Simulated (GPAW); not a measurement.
System: Te₂Mo (space group P6_3/mmc).

Computed with GPAW 26.7.0: PAW DFT in plane waves, on a grid or in atomic orbitals, no spin polarisation; energies at scaled volumes of the given cell, shape and fractions fixed, counted from the fit's minimum, third-order Birch-Murnaghan fit. All runs: no spin polarisation.

occupations Fermi–Dirac; smearing width 0.05 eV; wave cutoff 600 eV.

Settings that differ: PBE: k mesh 9×9×2, potentials GPAW-PAW-data-sets-(gpaw-data-1.2.1); LDA: k mesh 5×5×2, potentials GPAW-PAW-data-sets-(gpaw-data 1.2.1),-other-valence.

What does the calculation give for the energy against volume, with one curve for each functional? The cases: PBE; LDA.

The fitted equilibrium volumes, smallest first, are LDA 24.157, PBE 25.562 Å³/atom. The fitted bulk moduli, smallest first, are PBE 93.2, LDA 113.7 GPa.

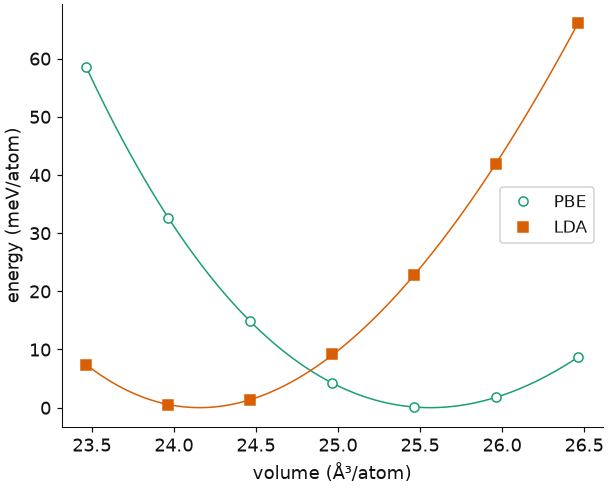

Keep in mind: coarse k mesh (LDA); the atomic fractions, and in a volume scan the shape, are frozen while scaling, which makes layered, chain and framework solids too stiff.

Wall time of the runs with 6 atoms in the input: LDA equation of state, 10 min on one thread of Arm Neoverse V2; PBE equation of state, 21 min on one thread of Intel Xeon at 2.5 GHz (Skylake/Cascade Lake). The times give a sense of scale, and aren't a controlled comparison. The hosts were shared with other jobs.
